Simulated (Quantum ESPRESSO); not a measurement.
## Band-structure run of CaCl2 (part 3 of 3)

CaCl2 (6 atoms in the cell); Kohn-Sham DFT of a periodic cell, r2SCAN, SG15 PBE 1.2, no spin polarisation (Quantum ESPRESSO 7.5); cutoff 925.19 eV, 4×4×7 k-mesh, fermi-dirac of 0.05 eV. The structure derives from a Materials Project entry.

Geometry of the input (Å; fractional positions):
```
6.4052  0.0000  0.0000
0.0000  6.4052  0.0000
0.0000  0.0000  4.1843
Ca 0.0000  0.0000  0.0000
Ca 0.5000  0.5000  0.5000
Cl 0.1968  0.8032  0.5000
Cl 0.3032  0.3032  0.0000
Cl 0.8032  0.1968  0.5000
Cl 0.6968  0.6968  0.0000
```

Log, continued:
```
   -38.9526 -38.9524 -18.9754 -18.9753 -18.9355 -18.9354 -18.9066 -18.9066
   -12.3730 -12.3730 -12.1047 -12.1046  -1.0940  -1.0939  -0.1155  -0.1155
    -0.0796  -0.0796   0.2953   0.2953   0.3595   0.3595   0.7972   0.7972
     7.6633   7.6634   8.4734   8.4734   8.6834   8.6834   8.9495   8.9495
     9.9493

          k = 0.1652-0.3305 0.1445 ( 10990 PWs)   bands (ev):

   -38.9521 -38.9519 -18.9699 -18.9698 -18.9375 -18.9375 -18.9205 -18.9204
   -12.3380 -12.3379 -12.1161 -12.1160  -1.0540  -1.0539  -0.3544  -0.3544
     0.0095   0.0095   0.2233   0.2233   0.4012   0.4012   0.8021   0.8021
     7.8928   7.8929   8.3100   8.3100   8.7055   8.7055   9.0385   9.0386
     9.5835

          k = 0.1652-0.3305 0.2891 ( 10990 PWs)   bands (ev):

   -38.9511 -38.9509 -18.9708 -18.9708 -18.9502 -18.9501 -18.9297 -18.9297
   -12.2613 -12.2613 -12.1394 -12.1393  -1.0109  -1.0109  -0.5885  -0.5885
    -0.1099  -0.1099   0.1442   0.1442   0.5147   0.5148   0.8058   0.8058
     8.0096   8.0096   8.3765   8.3766   8.6446   8.6447   9.2195   9.2196
     9.7649

          k = 0.1652-0.3305 0.4336 ( 10960 PWs)   bands (ev):

   -38.9503 -38.9500 -18.9973 -18.9972 -18.9400 -18.9399 -18.9312 -18.9311
   -12.2119 -12.2118 -12.1459 -12.1458  -1.0813  -1.0812  -0.6674  -0.6673
    -0.1269  -0.1268   0.0329   0.0329   0.6185   0.6185   0.7867   0.7867
     7.8145   7.8145   8.5022   8.5022   8.9023   8.9025   9.4036   9.4036
     9.9185

          k = 0.1652-0.3305-0.4336 ( 10960 PWs)   bands (ev):

   -38.9503 -38.9500 -18.9973 -18.9972 -18.9400 -18.9399 -18.9312 -18.9311
   -12.2119 -12.2118 -12.1459 -12.1458  -1.0813  -1.0812  -0.6674  -0.6673
    -0.1269  -0.1268   0.0329   0.0329   0.6185   0.6185   0.7867   0.7867
     7.8145   7.8145   8.5022   8.5022   8.9023   8.9025   9.4036   9.4037
     9.9185

          k = 0.1652-0.3305-0.2891 ( 10990 PWs)   bands (ev):

   -38.9511 -38.9509 -18.9708 -18.9708 -18.9502 -18.9501 -18.9297 -18.9297
   -12.2613 -12.2613 -12.1394 -12.1393  -1.0109  -1.0109  -0.5885  -0.5885
    -0.1099  -0.1099   0.1442   0.1442   0.5147   0.5148   0.8058   0.8058
     8.0096   8.0096   8.3765   8.3766   8.6446   8.6447   9.2196   9.2197
     9.7649

          k = 0.1652-0.3305-0.1445 ( 10990 PWs)   bands (ev):

   -38.9521 -38.9519 -18.9699 -18.9698 -18.9375 -18.9375 -18.9205 -18.9204
   -12.3380 -12.3379 -12.1161 -12.1160  -1.0540  -1.0539  -0.3544  -0.3544
     0.0095   0.0095   0.2233   0.2233   0.4012   0.4012   0.8021   0.8021
     7.8928   7.8929   8.3100   8.3100   8.7055   8.7055   9.0385   9.0386
     9.5835

          k = 0.1652-0.1652 0.0000 ( 10964 PWs)   bands (ev):

   -38.9528 -38.9522 -18.9816 -18.9638 -18.9471 -18.9289 -18.9080 -18.9052
   -12.4764 -12.2702 -12.1144 -12.0912  -1.3179  -0.8529  -0.3489  -0.1043
    -0.0501  -0.0125   0.0808   0.1970   0.4732   0.5298   0.8081   1.0172
     7.4911   7.7299   8.2509   8.3493   8.5043   8.6070   8.9922   9.4212
     9.6312

          k = 0.1652-0.1652 0.1445 ( 10987 PWs)   bands (ev):

   -38.9523 -38.9517 -18.9751 -18.9579 -18.9507 -18.9287 -18.9240 -18.9190
   -12.4327 -12.2434 -12.1260 -12.1036  -1.2524  -0.8178  -0.4375  -0.2069
    -0.1042   0.0194   0.0707   0.1497   0.2539   0.6735   0.7731   0.9846
     7.7237   7.9981   8.1180   8.3103   8.5360   8.5953   8.9456   9.3462
     9.6213

          k = 0.1652-0.1652 0.2891 ( 10957 PWs)   bands (ev):

   -38.9512 -38.9508 -18.9744 -18.9623 -18.9599 -18.9440 -18.9317 -18.9288
   -12.3299 -12.1929 -12.1465 -12.1314  -1.1224  -0.7839  -0.5412  -0.4776
    -0.3151  -0.1141   0.1289   0.1718   0.2273   0.6762   0.7052   0.9092
     7.8788   8.1399   8.2337   8.4247   8.5510   8.8076   8.9061   9.4847
     9.6998

          k = 0.1652-0.1652 0.4336 ( 10972 PWs)   bands (ev):

   -38.9503 -38.9500 -19.0016 -18.9922 -18.9455 -18.9333 -18.9330 -18.9310
   -12.2376 -12.1904 -12.1539 -12.1344  -1.0841  -0.8679  -0.6565  -0.5643
    -0.3901  -0.0825   0.0227   0.1072   0.4694   0.6307   0.6551   0.7585
     7.7625   8.0603   8.2251   8.6843   8.8026   8.9544   9.2311   9.5322
     9.7760

          k = 0.1652-0.1652-0.4336 ( 10972 PWs)   bands (ev):

   -38.9503 -38.9500 -19.0016 -18.9922 -18.9455 -18.9333 -18.9330 -18.9310
   -12.2376 -12.1904 -12.1539 -12.1344  -1.0841  -0.8679  -0.6565  -0.5643
    -0.3901  -0.0825   0.0227   0.1072   0.4694   0.6307   0.6551   0.7585
     7.7625   8.0603   8.2251   8.6843   8.8026   8.9544   9.2311   9.5322
     9.7760

          k = 0.1652-0.1652-0.2891 ( 10957 PWs)   bands (ev):

   -38.9512 -38.9508 -18.9744 -18.9623 -18.9599 -18.9440 -18.9317 -18.9288
   -12.3299 -12.1929 -12.1465 -12.1314  -1.1224  -0.7839  -0.5412  -0.4776
    -0.3151  -0.1141   0.1289   0.1718   0.2273   0.6762   0.7052   0.9092
     7.8788   8.1399   8.2337   8.4247   8.5510   8.8076   8.9060   9.4847
     9.6999

          k = 0.1652-0.1652-0.1445 ( 10987 PWs)   bands (ev):

   -38.9523 -38.9517 -18.9751 -18.9579 -18.9507 -18.9287 -18.9240 -18.9190
   -12.4327 -12.2434 -12.1260 -12.1036  -1.2524  -0.8178  -0.4375  -0.2069
    -0.1042   0.0194   0.0707   0.1497   0.2539   0.6735   0.7731   0.9846
     7.7237   7.9981   8.1180   8.3103   8.5360   8.5953   8.9456   9.3462
     9.6214

          k =-0.3305 0.0000 0.0000 ( 10992 PWs)   bands (ev):

   -38.9526 -38.9524 -18.9640 -18.9638 -18.9471 -18.9469 -18.9067 -18.9066
   -12.3689 -12.3689 -12.1089 -12.1088  -1.0420  -1.0420  -0.0934  -0.0934
    -0.0554  -0.0553   0.0673   0.0673   0.3764   0.3764   0.9043   0.9043
     7.6961   7.6962   8.5853   8.5853   8.6011   8.6012   9.1486   9.1487
     9.7025

          k =-0.3305 0.0000 0.1445 ( 10980 PWs)   bands (ev):

   -38.9521 -38.9519 -18.9581 -18.9580 -18.9507 -18.9505 -18.9192 -18.9192
   -12.3348 -12.3347 -12.1196 -12.1196  -0.9722  -0.9722  -0.2299  -0.2299
    -0.1554  -0.1553   0.0596   0.0596   0.4069   0.4069   0.8998   0.8998
     7.9588   7.9590   8.3354   8.3355   8.7055   8.7055   8.9924   8.9924
     9.6707

          k =-0.3305 0.0000 0.2891 ( 10980 PWs)   bands (ev):

   -38.9511 -38.9509 -18.9746 -18.9746 -18.9445 -18.9443 -18.9316 -18.9315
   -12.2626 -12.2626 -12.1388 -12.1388  -0.8181  -0.8181  -0.6007  -0.6007
    -0.2011  -0.2010   0.0052   0.0052   0.4894   0.4894   0.8281   0.8281
     7.9323   7.9324   8.4688   8.4690   8.7846   8.7847   9.0487   9.0488
     9.9252

          k =-0.3305 0.0000 0.4336 ( 10932 PWs)   bands (ev):

   -38.9503 -38.9500 -19.0018 -19.0017 -18.9343 -18.9342 -18.9322 -18.9321
   -12.2232 -12.2231 -12.1356 -12.1356  -0.9126  -0.9125  -0.6455  -0.6455
    -0.1324  -0.1323  -0.0971  -0.0971   0.5401   0.5401   0.7267   0.7267
     7.6625   7.6625   8.6164   8.6164   9.0148   9.0150   9.3715   9.3715
    10.2286

          k =-0.3305 0.1652 0.0000 ( 10980 PWs)   bands (ev):

   -38.9526 -38.9524 -18.9754 -18.9753 -18.9355 -18.9354 -18.9066 -18.9066
   -12.3730 -12.3730 -12.1047 -12.1046  -1.0940  -1.0939  -0.1155  -0.1155
    -0.0796  -0.0796   0.2953   0.2953   0.3595   0.3595   0.7972   0.7972
     7.6633   7.6634   8.4734   8.4734   8.6834   8.6834   8.9495   8.9495
     9.9486

          k =-0.3305 0.1652 0.1445 ( 10990 PWs)   bands (ev):

   -38.9521 -38.9519 -18.9699 -18.9698 -18.9375 -18.9375 -18.9205 -18.9204
   -12.3380 -12.3379 -12.1161 -12.1160  -1.0540  -1.0539  -0.3544  -0.3544
     0.0095   0.0095   0.2233   0.2233   0.4012   0.4012   0.8021   0.8021
     7.8928   7.8929   8.3100   8.3100   8.7055   8.7055   9.0385   9.0386
     9.5835

          k =-0.3305 0.1652 0.2891 ( 10990 PWs)   bands (ev):

   -38.9511 -38.9509 -18.9708 -18.9708 -18.9502 -18.9501 -18.9297 -18.9297
   -12.2613 -12.2613 -12.1394 -12.1393  -1.0109  -1.0109  -0.5885  -0.5885
    -0.1099  -0.1099   0.1442   0.1442   0.5147   0.5148   0.8058   0.8058
     8.0096   8.0096   8.3765   8.3766   8.6446   8.6447   9.2196   9.2196
     9.7649

          k =-0.3305 0.1652 0.4336 ( 10960 PWs)   bands (ev):

   -38.9503 -38.9500 -18.9973 -18.9972 -18.9400 -18.9399 -18.9312 -18.9311
   -12.2119 -12.2118 -12.1459 -12.1458  -1.0813  -1.0812  -0.6674  -0.6673
    -0.1269  -0.1268   0.0329   0.0329   0.6185   0.6185   0.7867   0.7867
     7.8145   7.8145   8.5022   8.5022   8.9023   8.9025   9.4036   9.4036
     9.9185

          k =-0.3305 0.1652-0.4336 ( 10960 PWs)   bands (ev):

   -38.9503 -38.9500 -18.9973 -18.9972 -18.9400 -18.9399 -18.9312 -18.9311
   -12.2119 -12.2118 -12.1459 -12.1458  -1.0813  -1.0812  -0.6674  -0.6673
    -0.1269  -0.1268   0.0329   0.0329   0.6185   0.6185   0.7867   0.7867
     7.8145   7.8145   8.5022   8.5022   8.9023   8.9025   9.4036   9.4036
     9.9185

          k =-0.3305 0.1652-0.2891 ( 10990 PWs)   bands (ev):

   -38.9511 -38.9509 -18.9708 -18.9708 -18.9502 -18.9501 -18.9297 -18.9297
   -12.2613 -12.2613 -12.1394 -12.1393  -1.0109  -1.0109  -0.5885  -0.5885
    -0.1099  -0.1099   0.1442   0.1442   0.5147   0.5148   0.8058   0.8058
     8.0096   8.0096   8.3765   8.3766   8.6446   8.6447   9.2196   9.2196
     9.7650

          k =-0.3305 0.1652-0.1445 ( 10990 PWs)   bands (ev):

   -38.9521 -38.9519 -18.9699 -18.9698 -18.9375 -18.9375 -18.9205 -18.9204
   -12.3380 -12.3379 -12.1161 -12.1160  -1.0540  -1.0539  -0.3544  -0.3544
     0.0095   0.0095   0.2233   0.2233   0.4012   0.4012   0.8021   0.8021
     7.8928   7.8929   8.3100   8.3100   8.7055   8.7055   9.0385   9.0386
     9.5835

          k =-0.3305-0.3305 0.0000 ( 11028 PWs)   bands (ev):

   -38.9526 -38.9524 -18.9823 -18.9823 -18.9285 -18.9284 -18.9066 -18.9065
   -12.3771 -12.3770 -12.1005 -12.1005  -1.1432  -1.1432  -0.1011  -0.1011
    -0.0647  -0.0647   0.3415   0.3416   0.5603   0.5603   0.5776   0.5776
     7.5948   7.5950   8.3745   8.3745   8.8239   8.8239   8.8400   8.8401
    10.0662

          k =-0.3305-0.3305 0.1445 ( 10992 PWs)   bands (ev):

   -38.9521 -38.9519 -18.9758 -18.9758 -18.9283 -18.9282 -18.9238 -18.9237
   -12.3411 -12.3410 -12.1126 -12.1126  -1.1227  -1.1226  -0.4148  -0.4148
     0.2033   0.2034   0.2348   0.2348   0.5585   0.5585   0.5883   0.5883
     7.8037   7.8038   8.2791   8.2791   8.6967   8.6967   9.0979   9.0980
     9.6610

          k =-0.3305-0.3305 0.2891 ( 10924 PWs)   bands (ev):

   -38.9511 -38.9509 -18.9619 -18.9618 -18.9605 -18.9605 -18.9285 -18.9285
   -12.2600 -12.2600 -12.1400 -12.1399  -1.1253  -1.1253  -0.6375  -0.6374
    -0.0176  -0.0176   0.2442   0.2442   0.6530   0.6530   0.6916   0.6916
     8.1798   8.1798   8.2664   8.2666   8.4161   8.4162   9.5138   9.5138
     9.5969

          k =-0.3305-0.3305 0.4336 ( 10956 PWs)   bands (ev):

   -38.9503 -38.9500 -18.9919 -18.9918 -18.9459 -18.9458 -18.9310 -18.9309
   -12.1947 -12.1946 -12.1621 -12.1620  -1.1927  -1.1927  -0.7298  -0.7297
    -0.0966  -0.0965   0.1213   0.1213   0.7068   0.7068   0.8381   0.8381
     8.1733   8.1733   8.1962   8.1963   8.7733   8.7734   9.5337   9.5339
     9.5738

     the Fermi energy is     4.4560 ev

!    total energy              =    -269.63791409 Ry
     estimated scf accuracy    <          8.3E-09 Ry
     smearing contrib. (-TS)   =       0.00000000 Ry
     internal energy E=F+TS    =    -269.63791409 Ry

     The total energy is F=E-TS. E is the sum of the following terms:
     one-electron contribution =    -113.41141961 Ry
     hartree contribution      =      69.01074024 Ry
     xc contribution           =     -44.37575015 Ry
     ewald contribution        =    -180.86148457 Ry

     convergence has been achieved in  10 iterations

     Forces acting on atoms (cartesian axes, Ry/au):

     atom    1 type  1   force =    -0.00000014   -0.00000015    0.00000017
     atom    2 type  1   force =     0.00000023   -0.00000009   -0.00000040
     atom    3 type  2   force =    -0.00014258    0.00014277    0.00000038
     atom    4 type  2   force =     0.00013295    0.00013344   -0.00000018
     atom    5 type  2   force =     0.00014266   -0.00014266    0.00000001
     atom    6 type  2   force =    -0.00013312   -0.00013331    0.00000002

     Total force =     0.000390     Total SCF correction =     0.000036

     Computing stress (Cartesian axis) and pressure

          total   stress  (Ry/bohr**3)                   (kbar)     P=       -2.34
  -0.00001268   0.00000002  -0.00000000           -1.87        0.00       -0.00
   0.00000002  -0.00001268   0.00000000            0.00       -1.87        0.00
  -0.00000000   0.00000000  -0.00002242           -0.00        0.00       -3.30

=------------------------------------------------------------------------------=
   JOB DONE.
=------------------------------------------------------------------------------=
```

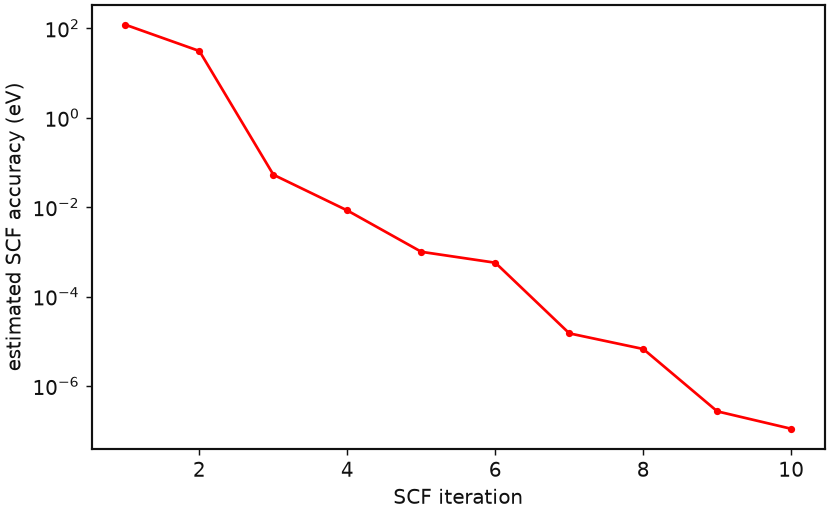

Fig. 1: Convergence of the self-consistent field: estimated SCF accuracy against the iteration. The field takes 10 iterations in all.

Key numbers:

```csv
quantity,value
outcome,converged
space group (tolerance 0.01 Å),P4₂/mnm (136)
electrons treated,48
free energy,−3668.6107 eV
Fermi energy,4.456 eV
gap on the k-point mesh,6.04 eV
pressure,−0.23 GPa
largest force (length of the vector),0.005 eV/Å
wall time,35 min (CPU time 69 min)
peak memory,0.68 GiB
```

Notes:

Further notes kept with the run: potentials made for another functional; this file of Cl or I parts from the other sets. Notes on the run: eigenvalues not converged. Points of doubt noted for this run: potentials made for another functional; this file of cl or i parts from the other sets.

Hardware: 2 MPI ranks of Intel Xeon Platinum 8259CL (Skylake/Cascade Lake). The host was shared with other jobs.
